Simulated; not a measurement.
# Run report: TiN, single-point calculation

TiN (Fm-3m, 2 atoms in the cell), computed with DFT PBEsol, scalar-relativistic, plane waves, PAW, PAW set soft_1, no spin polarisation.

The structure derives from an entry of the Crystallography Open Database. Figures and captions count atoms from 1; the log counts them from 0 in places.

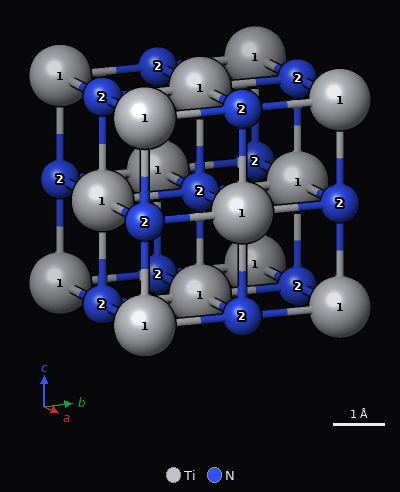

**Figure 1.** The input geometry (ball-and-stick view of the cell 4 times as large as that of the calculation, set on its symmetry axes, seen slightly off an axis; atoms are numbered from 1 in the order of the input). An atom can appear more than once, as a periodic image. Near neighbours in the periodic cell (some may lie outside the picture): Ti has 6 N at 2.10 Å; N has 6 Ti at 2.10 Å.

**Results in brief**

```csv
quantity,value
outcome,converged
space group (tolerance 0.01 Å),Fm-3m (225)
electrons treated,17
free energy,−2856.2365 eV
Fermi energy,17.443 eV
gap on the k-point mesh,none (metallic)
pressure,0.00 GPa
largest force (length of the vector),under 0.001 eV/Å
hardware,"2 threads of Arm Neoverse N1, 98 GiB of memory available, shared host"
wall time,6.5 s (CPU time 12 s)
peak memory,0.36 GiB
```

The program warns: the PAW datasets were made with another functional. The cell holds an odd number of electrons but the run has no spin polarisation.

**Input**
```yaml
crystal:
  lattice:
    - [0.0, 2.1019496216, 2.1019496216]
    - [2.1019496216, 0.0, 2.1019496216]
    - [2.1019496216, 2.1019496216, 0.0]
  atoms:
    - { symbol: Ti, position: [0.0, 0.0, 0.0] }
    - { symbol: "N", position: [0.5, 0.5, 0.5] }
basis:
  ecutwfc: 520.0
kpoints:
  mp_grid: { grid: [20, 20, 20] }
hamiltonian:
  xc: pbesol
  pseudopotentials: { kind: paw, paw: { folder: soft_1 } }
scf:
  occupations: { method: gaussian, width: 0.15 }
output:
  forces: true
  stress: true
  eigenvalues: true
  write_density: true
  write_potential: true
  elf: true
  volumetric_format: npy
```

Command:
```bash
dft run input.yaml --threads 2 --pin off --max-ram 4096MiB --backend cpu --events-out ev --progress --plain --runs-dir out
```

**Log**
```
Warning: [file] the record states the generating functional pbe (its physics header spells it `PBE`), which answers neither for hamiltonian.xc's functional nor for the pbesol family's — results may be inconsistent (PPs are generated against a specific XC)
Warning: [file] the record states the generating functional pbe (its physics header spells it `PBE`), which answers neither for hamiltonian.xc's functional nor for the pbesol family's — results may be inconsistent (PPs are generated against a specific XC)
Engine: dft, aarch64-unknown-linux-gnu
Pseudopotentials: kind: paw
Pseudopotential: Ti, paw, valence charge 12, recommended cutoff 420 eV (normal), [file]
Pseudopotential: N, paw, valence charge 5, recommended cutoff 420 eV (normal), [file]
Functional definition: PBEsol
  exchange = pbesol_x
  correlation = pbesol_c
Crystal: 2 atoms, lattice volume = 18.574 Å³
Basis set: ecut = 520 eV, 531 PW (Γ), exchange–correlation on 48×48×48 points (8 copies of the dense FFT grid, shifted against one another)
Bands: 13, of which v1, the nominal top of the filled ones, is band 9 counted from 1 (8 counted from 0)
Symmetry: 48 space group operations
Space group: Fm-3m (ITA 225), of the structure as read, at distance tolerance 2.6e-5 Å
k-points: 256 of 8000
Non-local potential: Ti, projectors of the file, l = 0: 3, l = 1: 2, l = 2: 3, l = 3: 1
Non-local potential: N, projectors of the file, l = 0: 2, l = 1: 2, l = 2: 1
PAW form: soft (Blöchl's): semilocal exchange-correlation on the pseudo side does not see the compensation charge
PAW frozen core: Ti, regenerated for the run's functional, and the local potential with it (the file was generated under x = pbe(κ = 0.804, μ = 0.2195149727645171), c = pbe(β = 0.06672455060314922))
PAW frozen core: N, regenerated for the run's functional, and the local potential with it (the file was generated under x = pbe(κ = 0.804, μ = 0.2195149727645171), c = pbe(β = 0.06672455060314922))
PAW one-centre angular grid: Ti, 590 points (default); XC on 64 Gauss nodes
PAW one-centre angular grid: N, 110 points (default); XC on 64 Gauss nodes
Initial density: superposition of atomic densities (chi_scale 0.1, normalization cell, long waves kept (reshape's long-wave potential 0.00 eV rms))
Initial wavefunctions: pseudopotential atomic-orbital guess
Functional: x = pbesol(κ = 0.804, μ = 0.12345679012345678), c = pbesol(β = 0.046)
SCF iter   1: F=—  HF=-2856.477415 eV  |F-HF|=—  |Δ(HF+E_count)|=         —  Δρ=7.41e-2  dr2=1.25e0  ethr=3.10e-3  ⟨swp⟩=4.6  Hψ=16309  notcnv=0
preconditioner: auto → none  [metal: Δε(μ)=0.022 eV  Ē_g=10.519 eV  σ=0.150 eV  W_gap=0.08  n_scr=8 (ndim 8)  ℏωp=25.8 eV  f_vac=0.000  D(μ)=0.72/eV (n_scr^D=8)  sad-step TF]
SCF iter   2: F=—  HF=-2856.375776 eV  |F-HF|=—  |Δ(HF+E_count)|=   1.02e-1  Δρ=5.42e-2  dr2=6.81e-1  ethr=3.10e-3  ⟨swp⟩=1.9  Hψ=5649  notcnv=0  defer=70
SCF iter   3: F=—  HF=-2856.237247 eV  |F-HF|=—  |Δ(HF+E_count)|=   1.39e-1  Δρ=6.28e-3  dr2=3.35e-3  ethr=3.10e-3  ⟨swp⟩=2.5  Hψ=5502  notcnv=0  defer=70
SCF iter   4: F=—  HF=-2856.236618 eV  |F-HF|=—  |Δ(HF+E_count)|=   6.30e-4  Δρ=1.46e-3  dr2=2.42e-4  ethr=1.97e-5  ⟨swp⟩=2.0  Hψ=7488  notcnv=0  defer=70
SCF iter   5: F=—  HF=-2856.236549 eV  |F-HF|=—  |Δ(HF+E_count)|=   6.89e-5  Δρ=1.99e-4  dr2=6.62e-6  ethr=1.43e-6  ⟨swp⟩=2.0  Hψ=5173  notcnv=0  defer=70
SCF iter   6: F=—  HF=-2856.236546 eV  |F-HF|=—  |Δ(HF+E_count)|=   2.29e-6  Δρ=2.38e-5  dr2=8.13e-8  ethr=5.88e-10  ⟨swp⟩=7.0  Hψ=20605  notcnv=0
SCF iter   7: F=-2856.236546 eV  HF=-2856.236546 eV  |F-HF|=9.06e-10  |Δ(HF+E_count)|=   8.26e-9  Δρ=2.46e-6  dr2=9.77e-10  ethr=4.78e-10  ⟨swp⟩=5.1  Hψ=16927  notcnv=0
SCF 1 converged in 7 iterations: F = -2856.236546 eV  dr2 = 9.77e-10
  greatest PAW one-centre occupation: 0.998 electrons in one spin orbital (limit 2), on the Ti atom at site 0 (counted from 0), in its partial waves of l = 0
SCF converged after 7 iterations
Free energy (F): -2856.236546 eV
Harris-Foulkes:  -2856.236546 eV  (|F-HF|=9.06e-10)
Internal energy: -2856.228471 eV  (E = F + TS)
E sigma→0 (E₀):  -2856.232509 eV
Entropy (-TS):   -0.008075 eV (-4.038 meV/atom)
Fermi energy:    17.442843 eV
--- Per-component energies (eV) ---
  E_band       = -85.791991
  E_kinetic    = 411.541439
  E_local      = -816.200321  (includes V_loc(G=0)·N_el)
  E_nonlocal   = 96.319320
  E_hartree    = 318.966125
  E_xc         = -176.228826
  E_vxc        = -222.808030  (∫ρ·V_xc dr)
  E_paw        = -1139.798107  (= ΣΔE_a)
  E_vpaw       = -192.576933  (= ΣTr[D̂ρ^β])
  E_aug_tail   = -0.000072  (compensation charges beyond the density's cutoff)
  E_ewald      = -1550.995511
  E_core_change = 0.167483  (= ΣΔE_core)
  E_smearing   = -0.008075  (= −TS)
  E_closure    = 0.000000  (closes the sum)
  Σ components = -2856.236546   (vs F -2856.236546, Δ=0.00e0)
--- Forces (eV/Å), atoms counted from 1 ---
  atom   1  Ti    -0.00000000     0.00000000     0.00000000
  atom   2  N      0.00000000     0.00000000    -0.00000000
  max |Σ_I F_I| component: 4.93e-30 eV/Å
--- Stress (GPa, compression-positive) ---
        0.004370      -0.000000       0.000000
        0.000000       0.004370       0.000000
        0.000000       0.000000       0.004370
  P = ⅓ Tr σ = 0.0044 GPa (0.044 kbar)
--- Band table (eV; the first three rows and the last of 256) ---
  k-point 0: bands = ["-40.0903", "-16.1630", "-16.1630", "-16.1630", "0.2276", "15.3894", "15.3894", "15.3894", "16.7885", "16.7885", "16.7885", "18.0478", "18.0478"]
  k-point 1: bands = ["-40.0876", "-16.1820", "-16.1645", "-16.1645", "0.2797", "15.0715", "15.1499", "15.1499", "16.8732", "16.8732", "16.9639", "18.2888", "18.2888"]
  k-point 2: bands = ["-40.0796", "-16.2367", "-16.1689", "-16.1689", "0.4327", "14.3755", "14.6338", "14.6338", "17.0543", "17.0543", "17.2709", "18.8773", "18.8773"]
  k-point 255: bands = ["-39.9405", "-16.5827", "-16.5827", "-16.4193", "2.1715", "11.8544", "11.8544", "11.9439", "18.4129", "18.4129", "19.9803", "20.7815", "21.5038"]
```

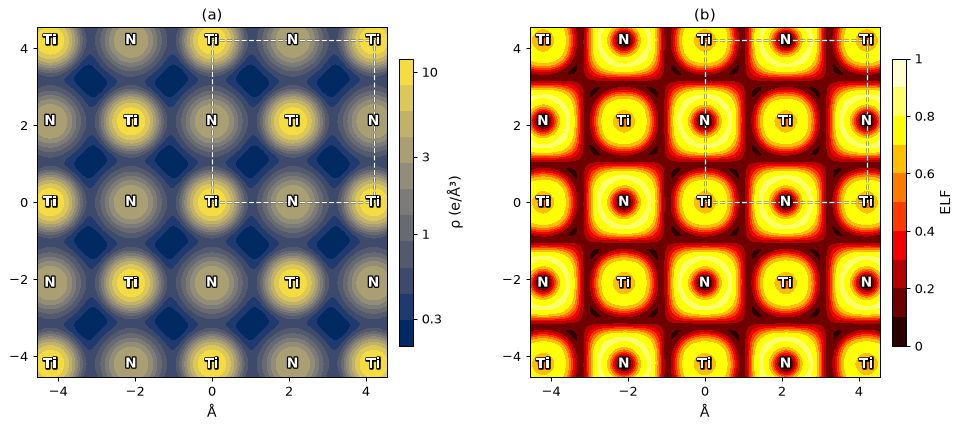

**Figure 2.** (a) valence electron density; (b) ELF on the (100) plane of the conventional cell. Ti–N (2.10 Å): ρ at the midpoint is about 0.53 e/Å³; the ELF is about 0.20 at the midpoint (a polar contact without a shared pair, in a metal). Away from the nuclei the density in this plane falls to 0.2 e/Å³ at its lowest. The strong features right at Ti lie inside the PAW spheres (semicore, d or f shells) and say nothing about bonding. The fields are those of the smooth PAW valence density.

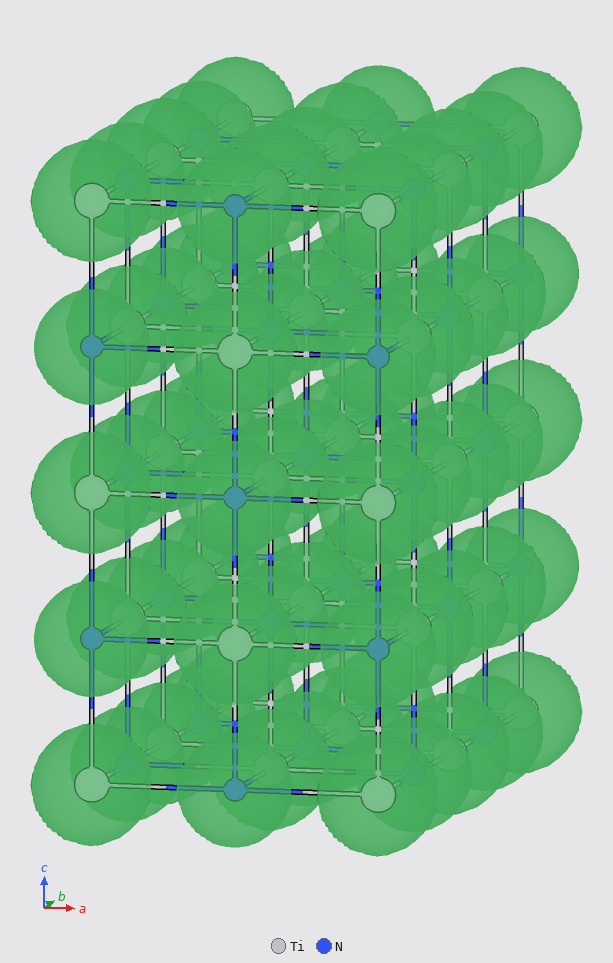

**Figure 3.** Isosurface of the valence pseudo-density at 0.8 e/Å³ (green), seen slightly off an axis. Sticks mark near contacts. The outline is the cell set on symmetry axes. At this value the density breaks into separate islands; it holds about 70 % of the electrons treated as valence (semicore included). It is pinched off along the Ti–N (2.10 Å) contacts. On the grid the lowest density along these lines, outside the cores, is 0.53 e/Å³ (Ti–N, 2.10 Å).
